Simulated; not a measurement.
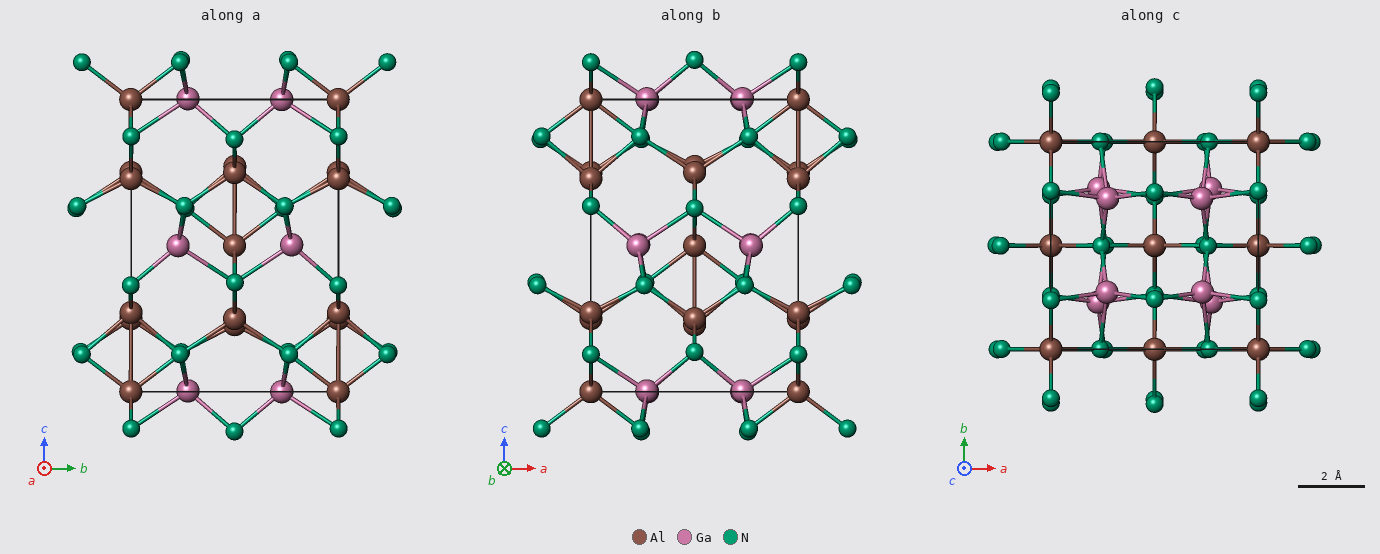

An orthographic ball-and-stick view of the structure, along the a axis, along the b axis and along the c axis. Atoms at the boundary of the drawn cell (a repeat of the simulation cell) (the box) are drawn once for each face, edge or corner they touch. Some atoms of the next cells are drawn as well.

The cell is given by a = 6.34 Å, b = 6.34 Å, c = 8.93 Å, α = 90.00°, β = 90.00°, γ = 90.00°.

The composition is Al5Ga4N8.

Which atoms are bonded to Ga?

Answer. Four N in a distorted tetrahedral arrangement at about 1.9 to 2.1 Å. Some metal-metal contacts may not be counted.

Is the bonded network molecular, chain-like, layered or three-dimensional?

Answer. The bonds build a three-dimensional framework.

The starting point was a structure listed in the Materials Project, repeated into a supercell with a point defect put in. Later steps of the study changed the cell or its atoms. It was set up as input for a calculation with the program.

Time and hardware: a run of the PBE path search behind this (17 atoms in its input) lasted 21 min of wall time on 4 threads of virtual AMD Turin (Zen 5), with a peak memory of 1.5 GiB. The host was shared, so the time is rough. The program was a development build.
